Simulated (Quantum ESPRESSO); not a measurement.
## Run report: Al₂O₃, band-structure run (part 2 of 2)

Continued. System: Al₂O₃ (P-6m2, 5 atoms in the cell). Method: Kohn-Sham DFT of a periodic cell, PBEsol, GBRV 1.5 PBEsol, no spin polarisation (Quantum ESPRESSO 7.5); cutoff 612.26 eV, 11×11×3 k-mesh, fermi-dirac of 0.05 eV. The structure derives from a Materials Project entry.

Geometry of the input (Å; fractional positions):
```
2.8843  0.0000  0.0000
-1.4422  2.4979  0.0000
0.0000  0.0000  9.3368
Al 0.0000  0.0000  0.8500
Al 0.0000  0.0000  0.1500
O  0.3333  0.6667  0.7777
O  0.6667  0.3333  0.0000
O  0.3333  0.6667  0.2223
```

### What the program printed, continued
```
     iteration #  9     ecut=    45.00 Ry     beta= 0.50
     Davidson diagonalization with overlap
     ethr =  5.10E-10,  avg # of iterations =  2.0

     total energy              =    -110.61881070 Ry
     estimated scf accuracy    <       0.00000002 Ry

     iteration # 10     ecut=    45.00 Ry     beta= 0.50
     Davidson diagonalization with overlap
     ethr =  7.83E-11,  avg # of iterations =  2.0

     End of self-consistent calculation

          k = 0.0000 0.0000 0.0000 (  2323 PWs)   bands (ev):

   -16.8391 -15.8193 -14.5858  -3.2084  -0.3438   0.3411   0.3411   0.5549
     0.5549   1.2831   1.2831   1.5596   6.5618   9.1928   9.5123  10.9147
    14.6803  15.9180  16.4708

          k = 0.0000 0.0000 0.1511 (  2312 PWs)   bands (ev):

   -16.8390 -15.8196 -14.5855  -3.2124  -0.3195   0.3411   0.3411   0.5548
     0.5548   1.2831   1.2831   1.5248   6.6574   8.8656   9.6313  11.1547
    14.5503  15.4475  16.4713

          k = 0.0000 0.1541 0.0000 (  2298 PWs)   bands (ev):

   -16.7369 -15.7417 -14.5455  -3.1471  -0.5820   0.0914   0.1140   0.2323
     0.4894   0.9952   1.2580   1.7085   7.0473   9.4468   9.8060  11.1766
    14.5556  15.4249  15.6427

          k = 0.0000 0.1541 0.1511 (  2300 PWs)   bands (ev):

   -16.7368 -15.7419 -14.5452  -3.1506  -0.5668   0.0937   0.1089   0.2324
     0.4894   1.0025   1.2581   1.6822   7.1397   9.0938   9.9792  11.3987
    14.4506  15.0520  15.6785

          k = 0.0000 0.3081 0.0000 (  2300 PWs)   bands (ev):

   -16.4439 -15.5251 -14.4426  -3.0391  -1.4253  -0.6494  -0.6046  -0.0319
     0.3195   0.7905   1.1735   1.7952   8.0711   9.9939  10.4701  11.8217
    13.8930  14.5809  14.8507

          k = 0.0000 0.3081 0.1511 (  2294 PWs)   bands (ev):

   -16.4438 -15.5253 -14.4424  -3.0409  -1.4211  -0.6572  -0.6020  -0.0319
     0.3194   0.8073   1.1735   1.7778   8.1459   9.6562  10.7355  11.9607
    13.9347  14.2804  14.6506

          k = 0.0000 0.4622 0.0000 (  2306 PWs)   bands (ev):

   -16.0036 -15.2203 -14.3305  -3.1689  -2.5630  -1.4660  -1.0691  -0.3368
     0.1082   0.9001   1.0424   1.6722   9.0011  10.5839  10.9280  12.1476
    13.2555  14.3442  14.5263

          k = 0.0000 0.4622 0.1511 (  2316 PWs)   bands (ev):

   -16.0035 -15.2205 -14.3304  -3.1692  -2.5617  -1.4642  -1.0765  -0.3367
     0.1080   0.9154   1.0425   1.6616   9.0314  10.3154  11.2256  12.1923
    13.3785  13.9012  14.3616

          k = 0.0000 0.6163 0.0000 (  2334 PWs)   bands (ev):

   -15.5000 -14.9146 -14.2870  -3.6394  -3.5486  -2.1853  -0.8780  -0.5887
    -0.0760   0.9128   1.0769   1.3720   9.4211  10.7921  10.9180  12.3872
    12.9655  14.5915  14.6727

          k = 0.0000 0.6163 0.1511 (  2319 PWs)   bands (ev):

   -15.5000 -14.9148 -14.2869  -3.6397  -3.5481  -2.1839  -0.8829  -0.5887
    -0.0761   0.9129   1.0878   1.3653   9.4305  10.6256  11.0799  12.3207
    13.2822  14.0753  14.7021

          k = 0.0000 0.7704 0.0000 (  2316 PWs)   bands (ev):

   -15.0906 -14.7188 -14.3506  -4.1107  -4.0136  -2.5924  -0.7287  -0.5052
    -0.1814   0.8339   1.0360   1.1946   9.5040  10.5569  10.7451  12.7061
    13.4634  14.6643  15.1793

          k = 0.0000 0.7704 0.1511 (  2326 PWs)   bands (ev):

   -15.0905 -14.7189 -14.3505  -4.1104  -4.0142  -2.5912  -0.7286  -0.5077
    -0.1815   0.8339   1.0299   1.2026   9.5128  10.5164  10.7920  12.5070
    13.8454  14.5577  15.0541

          k = 0.1334 0.2311 0.0000 (  2304 PWs)   bands (ev):

   -16.5392 -15.5944 -14.4737  -3.0589  -1.0776  -0.5115  -0.4321   0.0923
     0.3391   0.8810   1.1223   1.7983   7.7955   9.8471  10.3005  11.6563
    14.1230  14.7949  14.9474

          k = 0.1334 0.2311 0.1511 (  2308 PWs)   bands (ev):

   -16.5392 -15.5947 -14.4735  -3.0613  -1.0705  -0.5113  -0.4396   0.0955
     0.3390   0.8949   1.1224   1.7788   7.8782   9.4934  10.5478  11.8213
    14.1333  14.4677  14.8550

          k = 0.1334 0.3852 0.0000 (  2301 PWs)   bands (ev):

   -16.1716 -15.3328 -14.3651  -3.0515  -1.9956  -1.3426  -0.9580  -0.2056
     0.0772   0.8238   1.0301   1.7611   8.8007  10.4267  10.9614  12.2563
    13.3807  14.1571  14.5594

          k = 0.1334 0.3852 0.1511 (  2302 PWs)   bands (ev):

   -16.1715 -15.3330 -14.3650  -3.0522  -1.9937  -1.3410  -0.9658  -0.2044
     0.0768   0.8295   1.0403   1.7488   8.8495  10.1466  11.2707  12.2734
    13.4927  13.9358  14.3019

          k = 0.1334 0.5393 0.0000 (  2317 PWs)   bands (ev):

   -15.6955 -15.0249 -14.2857  -3.3691  -3.0501  -1.9845  -1.0181  -0.6148
    -0.1667   0.6390   1.1884   1.5468   9.5284  11.0578  11.1507  12.2747
    13.0630  14.3734  14.4093

          k = 0.1334 0.5393 0.1511 (  2321 PWs)   bands (ev):

   -15.6954 -15.0250 -14.2856  -3.3693  -3.0494  -1.9830  -1.0237  -0.6144
    -0.1677   0.6404   1.1996   1.5394   9.5394  10.7794  11.4861  12.2035
    13.2986  13.9056  14.4170

          k = 0.1334 0.6933 0.0000 (  2325 PWs)   bands (ev):

   -15.2213 -14.7699 -14.3051  -3.8290  -3.7978  -2.4192  -0.9355  -0.8208
    -0.2120   0.4978   1.2083   1.3486   9.7826  10.8780  11.1472  12.8989
    12.9348  14.6703  14.8063

          k = 0.1334 0.6933 0.1511 (  2325 PWs)   bands (ev):

   -15.2212 -14.7700 -14.3050  -3.8286  -3.7983  -2.4180  -0.9351  -0.8228
    -0.2141   0.4984   1.2029   1.3569   9.7907  10.8120  11.2232  12.5161
    13.5299  14.3214  14.8326

          k = 0.1334 0.8474 0.0000 (  2312 PWs)   bands (ev):

   -14.9755 -14.6696 -14.3737  -4.1135  -3.9808  -2.5764  -1.0530  -0.7708
    -0.0844   0.4458   0.9875   1.4127   9.8306  10.7321  11.0194  12.7859
    13.9215  14.5498  15.2377

          k = 0.1334 0.8474 0.1511 (  2322 PWs)   bands (ev):

   -14.9754 -14.6697 -14.3736  -4.1131  -3.9814  -2.5753  -1.0527  -0.7714
    -0.0865   0.4463   0.9821   1.4194   9.8396  10.7047  11.0589  12.6155
    14.1931  14.6275  15.0562

          k = 0.2669 0.4622 0.0000 (  2318 PWs)   bands (ev):

   -15.7654 -15.0658 -14.2872  -3.2288  -2.6267  -2.1298  -1.0409  -0.5745
    -0.3065   0.3996   1.2330   1.6243   9.6760  11.1220  11.5066  12.4958
    12.9603  14.1607  14.2334

          k = 0.2669 0.4622 0.1511 (  2311 PWs)   bands (ev):

   -15.7653 -15.0660 -14.2871  -3.2290  -2.6263  -2.1278  -1.0466  -0.5736
    -0.3081   0.3999   1.2458   1.6168   9.6874  10.9129  11.8515  12.2864
    13.1545  13.9498  14.2307

          k = 0.2669 0.6163 0.0000 (  2325 PWs)   bands (ev):

   -15.3042 -14.8027 -14.2733  -3.5123  -3.3827  -2.4263  -1.1843  -1.1187
    -0.3135  -0.0064   1.3539   1.4647  10.2778  11.4194  11.8660  12.5299
    13.1357  14.2199  14.5536

          k = 0.2669 0.6163 0.1511 (  2318 PWs)   bands (ev):

   -15.3041 -14.8029 -14.2732  -3.5126  -3.3824  -2.4248  -1.1857  -1.1182
    -0.3175  -0.0060   1.3490   1.4741  10.2808  11.3630  11.9885  12.2995
    13.4649  14.0499  14.5817

          k = 0.2669 0.7704 0.0000 (  2312 PWs)   bands (ev):

   -14.9232 -14.6370 -14.3558  -3.8637  -3.7129  -2.4129  -1.6039  -1.4107
    -0.2163   0.0279   1.0286   1.6042  10.5287  11.1278  11.7674  13.2288
    13.6497  14.7427  14.8004

          k = 0.2669 0.7704 0.1511 (  2314 PWs)   bands (ev):

   -14.9232 -14.6371 -14.3557  -3.8634  -3.7134  -2.4119  -1.6033  -1.4113
    -0.2159   0.0249   1.0244   1.6110  10.5359  11.1089  11.8045  12.9541
    14.0467  14.5598  14.8550

          k = 0.4003 0.6933 0.0000 (  2316 PWs)   bands (ev):

   -14.9140 -14.6259 -14.3388  -3.6314  -3.4986  -2.5008  -1.7785  -1.6629
    -0.6326   0.0561   1.0602   1.6669  10.9256  11.3125  12.3040  13.2557
    13.7324  14.2341  14.8004

          k = 0.4003 0.6933 0.1511 (  2317 PWs)   bands (ev):

   -14.9139 -14.6260 -14.3388  -3.6312  -3.4990  -2.4997  -1.7793  -1.6624
    -0.6320   0.0528   1.0566   1.6737  10.9292  11.3041  12.3077  13.0784
    14.0047  14.1965  14.8564

          k = 0.4003 0.8474 0.0000 (  2314 PWs)   bands (ev):

   -14.6791 -14.5583 -14.4485  -3.7436  -3.4311  -2.2717  -2.0897  -2.0778
    -0.8911   0.3697   0.8035   1.7397  11.1911  11.1989  12.2970  13.9753
    14.0568  14.6742  14.8344

          k = 0.4003 0.8474 0.1511 (  2307 PWs)   bands (ev):

   -14.6791 -14.5584 -14.4485  -3.7433  -3.4314  -2.2710  -2.0905  -2.0771
    -0.8904   0.3675   0.7995   1.7456  11.1841  11.1950  12.3058  13.7495
    14.3495  14.6327  14.6641

     the Fermi energy is     4.1049 ev

!    total energy              =    -110.61881070 Ry
     estimated scf accuracy    <          9.6E-11 Ry
     smearing contrib. (-TS)   =       0.00000000 Ry
     internal energy E=F+TS    =    -110.61881070 Ry

     The total energy is F=E-TS. E is the sum of the following terms:
     one-electron contribution =    -137.03607125 Ry
     hartree contribution      =      81.01611484 Ry
     xc contribution           =     -30.64975641 Ry
     ewald contribution        =     -23.94909788 Ry

     convergence has been achieved in  10 iterations

     Forces acting on atoms (cartesian axes, Ry/au):

     atom    1 type  1   force =     0.00000000    0.00000000    0.00545474
     atom    2 type  1   force =     0.00000000    0.00000000   -0.00545474
     atom    3 type  2   force =     0.00000000    0.00000000    0.00283850
     atom    4 type  2   force =     0.00000000    0.00000000    0.00000000
     atom    5 type  2   force =     0.00000000    0.00000000   -0.00283850

     Total force =     0.008696     Total SCF correction =     0.000009

     Computing stress (Cartesian axis) and pressure

          total   stress  (Ry/bohr**3)                   (kbar)     P=      -24.12
  -0.00018595  -0.00000000   0.00000000          -27.35       -0.00        0.00
  -0.00000000  -0.00018595   0.00000000           -0.00      -27.35        0.00
   0.00000000   0.00000000  -0.00012006            0.00        0.00      -17.66

=------------------------------------------------------------------------------=
   JOB DONE.
=------------------------------------------------------------------------------=
```

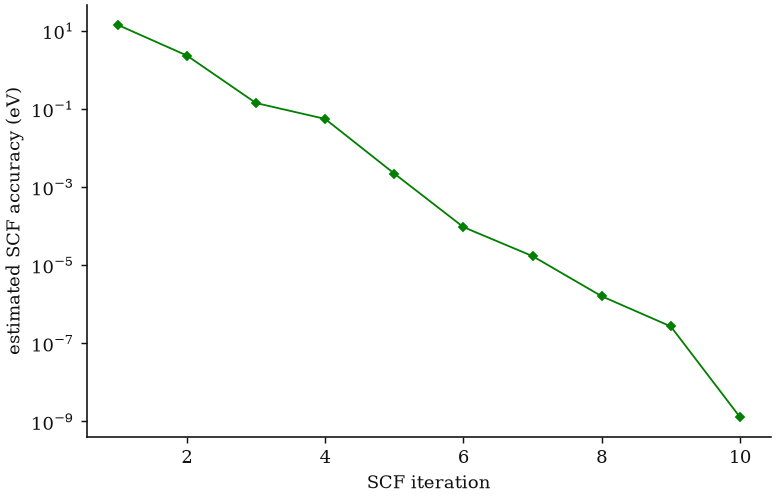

**Figure 1.** Convergence of the self-consistent field: estimated SCF accuracy against the iteration. The field takes 10 iterations in all.

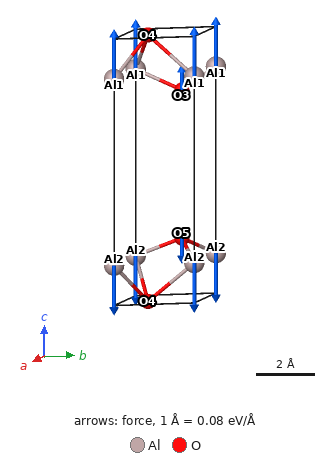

**Figure 2.** Forces on the atoms as blue arrows (ball-and-stick view of the cell of the calculation, seen slightly off an axis; atoms are numbered from 1 in the order of the input). The largest act on Al1, Al2 (0.14 eV/Å); O3, O5 (0.07 eV/Å). The geometry is not a stationary point of this energy.

### Summary

```json
{"quantity": "outcome", "value": "converged"}
{"quantity": "space group (tolerance 0.01 Å)", "value": "P-6m2 (187)"}
{"quantity": "electrons treated", "value": "24"}
{"quantity": "free energy", "value": "−1505.0456 eV"}
{"quantity": "Fermi energy", "value": "4.105 eV"}
{"quantity": "gap on the k-point mesh", "value": "4.76 eV"}
{"quantity": "gap on the band path", "value": "4.76 eV"}
{"quantity": "pressure", "value": "−2.41 GPa"}
{"quantity": "largest force (length of the vector)", "value": "0.140 eV/Å"}
{"quantity": "wall time", "value": "36 s (CPU time 71 s)"}
{"quantity": "peak memory", "value": "0.28 GiB"}
```

Hardware: 2 MPI ranks of Arm Neoverse V1. The host was shared with other jobs.
